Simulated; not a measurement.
# Calculations on ScAl

## 1. Relaxation

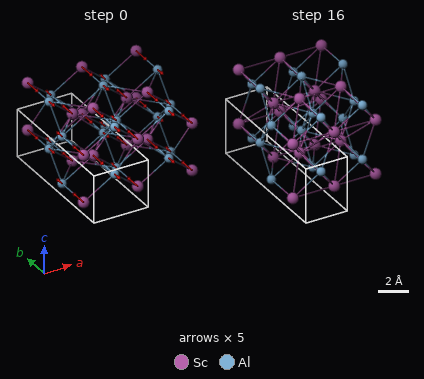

The structure of a crystal of ScAl (set up in Cmcm) before (left) and after (right) a relaxation, at one scale. The red arrows give the displacements (the part carried along by the change of the cell is left out), 5 times their true length.

Style: ball-and-stick. Shown: the conventional cell (2 times the calculation's cell), repeated 2 × 1 × 2 with one cell outlined, from a free direction. Lengths and directions refer to the drawn axes.

Method: DFT PBEsol, scalar-relativistic, plane waves, PAW. (plane-wave cutoff 420 eV; k-point mesh 10 × 10 × 12; occupations gaussian; smearing width 0.1 eV; no spin polarisation; cell and atoms relaxed; force threshold 0.005 eV/Å; at most 80 steps)

Q: Summarise the run.

A: Over 14 accepted moves (16 points after the start) the energy falls by 96.2 meV per atom. Largest force component: 0.072 eV/Å at the start, 0.0012 eV/Å at the end. Pressure: −2.08 GPa at the start and 0.00 GPa at the end. At 2 points the geometry stayed and the basis and grid were re-selected for the new cell (energy shift of 1.6 meV per atom at most each time). The largest moves relative to the cell, 0.30 Å, are those of Sc atoms. By element the largest moves are Sc 0.30 Å, Al 0.16 Å. The volume changes by −8.2 %, with a 4.327 → 3.300 Å (−23.7 %), b 10.500 → 11.007 Å (+4.8 %), c 3.771 → 4.331 Å (+14.8 %). Among the contacts that change: Sc–Sc 4.327 → 3.300 Å, Sc–Sc 3.747 → 3.335 Å, Al–Sc 3.164 → 3.041 Å, Al–Al 2.589 → 2.653 Å. The space group stays Cmcm (No. 63).

## 2. Scan

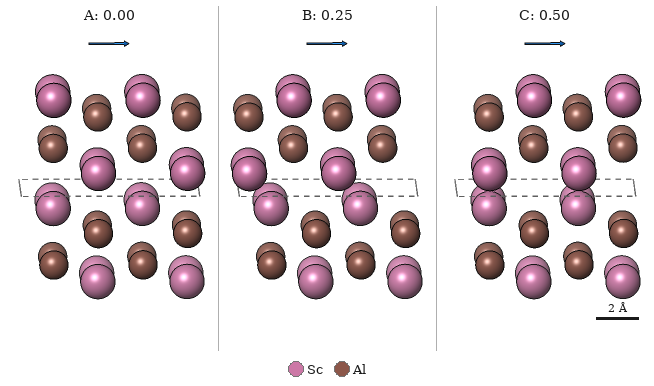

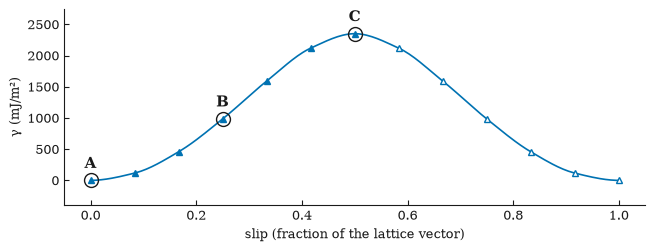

Crystalline ScAl (Cmcm): the crystal above a cut along the (0 −1 0) plane of the conventional cell (between a plane of Sc below and one of Sc above, 1.92 Å apart) is slid rigidly by fractions of an in-plane lattice vector 4.34 Å long (a generalised stacking fault). One cut stands in each cell, which starts 11.0 Å high; nothing is relaxed, and the dashed outline marks the cut, the arrow on top the direction of slip. The lettered frames are marked on the plot. Hollow markers are points alike by symmetry, not computed again. Style: spheres-only. Shown: the layers on both sides of the cut, from the side, nearly along the cut plane.

Computed with an electronic-structure code, DFT PBEsol, scalar-relativistic, plane waves, PAW. Settings: plane-wave cutoff 420 eV; k-point mesh 14 × 11 × 5; occupations gaussian; smearing width 0.15 eV; no spin polarisation. Energies (free energies at the smearing named) are counted from the relaxed crystal.

### What does the scan show?

The curve starts and ends at zero, since a full lattice vector restores the crystal. Its highest computed point is 2351 mJ/m² at slip 0.50, which the unstable stacking-fault energy of this rigid path equals or slightly exceeds. No local minimum shows among the points, so there is no metastable fault on this line. The path is symmetric about half-way. Relaxation across the fault would lower the values.

The computed points:

```tsv
slip (fraction of the lattice vector)	γ (mJ/m²)
0.000	0
0.083	117
0.167	459
0.250	985
0.333	1592
0.417	2120
0.500	2351
0.583	2120
0.667	1592
0.750	985
0.833	459
0.917	117
1.000	0
```

Points that are alike by symmetry were computed once.

## 3. Scan

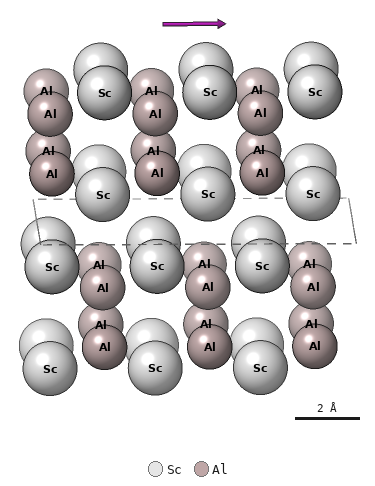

Energy scan for solid ScAl (Cmcm), in which the crystal above a cut along the (0 −1 0) plane of the conventional cell (between a plane of Sc below and one of Sc above, 1.92 Å apart) is slid rigidly by fractions of an in-plane lattice vector 3.29 Å long (a generalised stacking fault). One cut stands in each cell, which starts 11.0 Å high; nothing is relaxed, and the dashed outline marks the cut, the arrow on top the direction of slip. The picture shows the perfect crystal around the cut (dashed). The picture is a spheres-only view of the layers on both sides of the cut, seen from the side, nearly along the cut plane.

The calculation used an electronic-structure code, DFT PBEsol, scalar-relativistic, plane waves, PAW. Settings: plane-wave cutoff 420 eV; k-point mesh 14 × 11 × 5; occupations gaussian; smearing width 0.15 eV; no spin polarisation. Energies (free energies at the smearing named) are counted from the relaxed crystal.

```xyz
8
Lattice="-3.2907 0.0000 0.0000 0.0000 0.0000 -4.3368 0.0000 -11.0173 0.0000" Properties=species:S:1:pos:R:3 pbc="T T T"
Sc    0.0000   -9.2243   -3.2526
Sc   -1.6454   -3.7157   -3.2526
Sc    0.0000   -1.7930   -1.0842
Sc   -1.6454   -7.3016   -1.0842
Al    0.0000   -6.2755   -3.2526
Al   -1.6454   -0.7669   -3.2526
Al    0.0000   -4.7418   -1.0842
Al   -1.6454  -10.2504   -1.0842
```

### Give the energy at each point (the slip: 0.00, 0.10, 0.20, 0.30, 0.40, 0.50, 0.60, 0.70, 0.80, 0.90, 1.00).

```
slip (fraction of the lattice vector)  γ (mJ/m²)
                                 0.00          0
                                 0.10         45
                                 0.20        159
                                 0.30        281
                                 0.40        361
                                 0.50        385
                                 0.60        361
                                 0.70        281
                                 0.80        159
                                 0.90         45
                                 1.00          0
```

Points that are alike by symmetry were computed once.

The curve starts and ends at zero, since a full lattice vector restores the crystal. Its highest computed point is 385 mJ/m² at slip 0.50, which the unstable stacking-fault energy of this rigid path equals or slightly exceeds. No local minimum shows among the points, so there is no metastable fault on this line. The path is symmetric about half-way. Relaxation across the fault would lower the values.

The computed profile (hollow markers are points alike by symmetry):

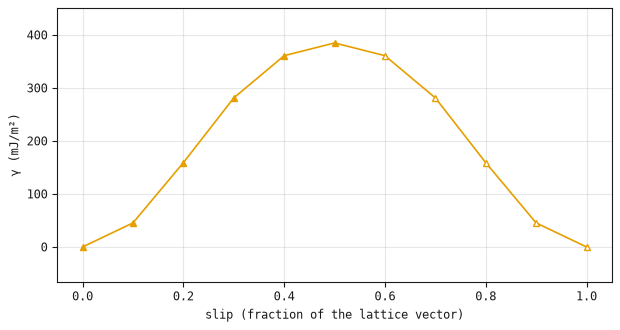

Wall time of the runs, where recorded: PBEsol single point (12 runs, 8 atoms), 11 to 25 s each on 2 threads of Intel Xeon 6975P-C (Granite Rapids); PBEsol cell relaxation (4 atoms), 4.6 min on one thread of Arm Neoverse V2. Launch command of the longest: `dft run input.yaml --threads 1 --pin off --max-ram 2560MiB --backend cpu --events-out ev --progress --plain --runs-dir out`. The times give a sense of scale, and aren't a controlled comparison. The hosts were shared, so the times are rough. The program was a development build.
